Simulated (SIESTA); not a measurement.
# BN: 5 runs along one coordinate

System: BN (Pnma, 8 atoms in the cell).
Method: Kohn-Sham DFT of a periodic cell, LDA, PseudoDojo 0.4 standard, converted to PSML, no spin polarisation (SIESTA 5.4.2).

The 5 runs differ only in the geometry, by an even scaling of the cell at fixed fractional positions. The structure derives from a Materials Project entry.

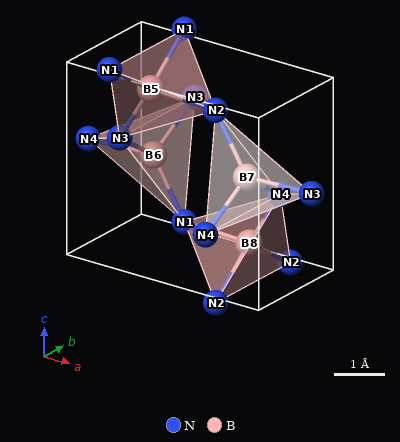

Figure 1. The structure of run 3 (polyhedral view of the cell of the calculation, seen at an oblique angle; polyhedra are completed across the faces of the cell; atoms are numbered from 1 in the order of the input). An atom can appear more than once, as a periodic image.

**Input of run 3**
```
SystemName                      BN
SystemLabel                     BN
NumberOfSpecies                 2
NumberOfAtoms                   8
%block ChemicalSpeciesLabel
  1   7 N
  2   5 B
%endblock ChemicalSpeciesLabel

LatticeConstant                 1.0 Ang
%block LatticeVectors
     4.8473357380     0.0000000000     0.0000000000
     0.0000000000     2.5740711001     0.0000000000
     0.0000000000     0.0000000000     4.2632424341
%endblock LatticeVectors
AtomicCoordinatesFormat         Fractional
%block AtomicCoordinatesAndAtomicSpecies
     0.3211300000     0.7500000000     0.1064860000  1  N
     0.6788700000     0.2500000000     0.8935140000  1  N
     0.1788700000     0.2500000000     0.6064860000  1  N
     0.8211300000     0.7500000000     0.3935140000  1  N
     0.3404130000     0.2500000000     0.9070960000  2  B
     0.1595870000     0.7500000000     0.4070960000  2  B
     0.8404130000     0.2500000000     0.5929040000  2  B
     0.6595870000     0.7500000000     0.0929040000  2  B
%endblock AtomicCoordinatesAndAtomicSpecies

%block kgrid.MonkhorstPack
    4   0   0  0.0
    0   8   0  0.0
    0   0   4  0.0
%endblock kgrid.MonkhorstPack
XC.Functional                   LDA
XC.Authors                      PW92
PAO.BasisSize                   DZP
PAO.EnergyShift                 0.003 Ry
Mesh.Cutoff                     800 Ry
OccupationFunction              FD
ElectronicTemperature           0.05 eV
MaxSCFIterations                120
SCF.MustConverge                false
SCF.Mixer.Method                Pulay
SCF.Mixer.Weight                0.25
SCF.Mixer.History               8
SCF.DM.Tolerance                5.0e-05
SCF.H.Tolerance                 1.0e-03 eV
WriteForces                     true
Charge.Mulliken                 end
```

Command:
```bash
siesta BN.fdf > BN.out 2>&1
```

Run 2 differs from it as follows:
```diff
-     4.8473357380     0.0000000000     0.0000000000
-     0.0000000000     2.5740711001     0.0000000000
-     0.0000000000     0.0000000000     4.2632424341
+     4.8141337662     0.0000000000     0.0000000000
+     0.0000000000     2.5564399228     0.0000000000
+     0.0000000000     0.0000000000     4.2340412270
```

**Results, with one run withheld**

| run | volume per atom (Å³) | free energy per atom, from the lowest run given (meV) | pressure (GPa) | gap on the mesh (eV) |
| --- | --- | --- | --- | --- |
| 1 | 6.378 | 9.20 | 13.29 | 5.96 |
| 2 | 6.514 | ? | ? | ? |
| 3 | 6.649 | 0.00 | −1.94 | 5.83 |
| 4 | 6.785 | 4.49 | −8.55 | 5.76 |
| 5 | 6.921 | 14.31 | −14.52 | 5.70 |

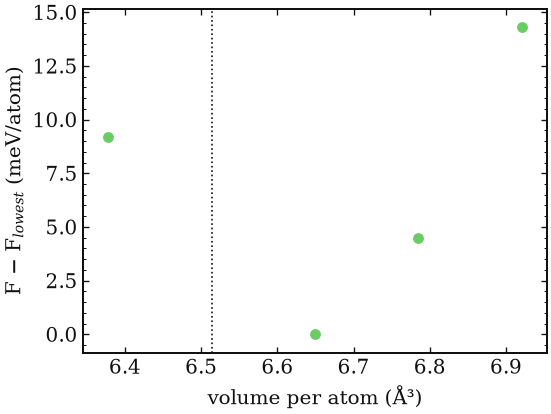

Figure 2. Free energy per atom of the runs given; the dotted line marks run 2.

Estimate the energy of run 2 from the others.

A quadratic polynomial in V^(−2/3) (the Birch–Murnaghan form), fitted to the 4 runs given, misses them by at most 0.01 meV per atom. With x = V^(−2/3) − 0.28199 Å⁻², it reads F = 0.48299 − 757.83 x + 1.9954e+05 x² (meV per atom). At run 2 it gives 1.35 meV per atom, and the run itself gives 1.37. The slope of the fit gives a pressure −dF/dV of 5.28 GPa there, and the run prints 5.31 GPa. The fit has its minimum at 6.611 Å³ per atom, where V d²F/dV² gives 346 GPa. Cell shape and fractional positions are held, so this is the stiffness under even scaling; the relaxed bulk modulus wasn't computed. The gap on the mesh goes, without turning, from 5.96 eV in run 1 to 5.70 eV in run 5; run 2 has 5.89 eV. These are gaps of this functional on this mesh, which can miss the band edges; they aren't the measured gap.

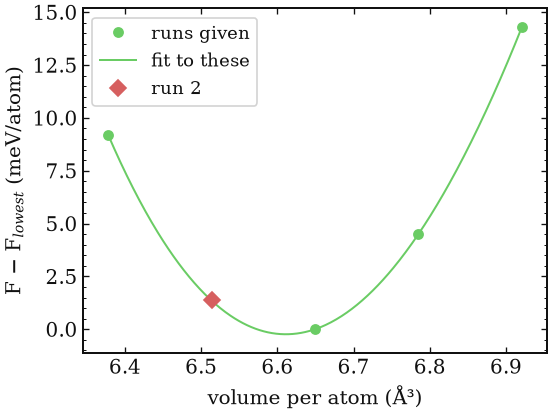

Figure 3. The fit and the withheld run.

**Some lines of the output (run 2)**
```
[...]
outcell: Cell volume (Ang**3)        :     52.1085
stepf: Fermi-Dirac step function
siesta: Etot    =     -1454.557280
siesta: FreeEng =     -1454.557280
        iscf     Eharris(eV)        E_KS(eV)     FreeEng(eV)     dDmax    Ef(eV) dHmax(eV)
siesta: E_KS(eV) =            -1458.3669
siesta: E_KS - E_eggbox =     -1458.3669
siesta: Etot    =     -1458.366925
siesta: FreeEng =     -1458.366925
siesta:         Fermi =      -5.341070
siesta: Cell volume =         52.108531 Ang**3
    Orbital volume contribution        =           5.440593 eV
```

Notes: Points of doubt noted for this run: mulliken charges of long orbitals. With a small basis of atomic orbitals these values can differ much from converged plane-wave results.

Run times: 5 timed runs behind this (LDA single point; inputs of 8 atoms) took 7.6 to 9.2 min of wall time each (median 8.2 min), on one thread of Intel Xeon Platinum 8175M (Skylake/Cascade Lake). The hosts were shared with other jobs, which can slow a run.
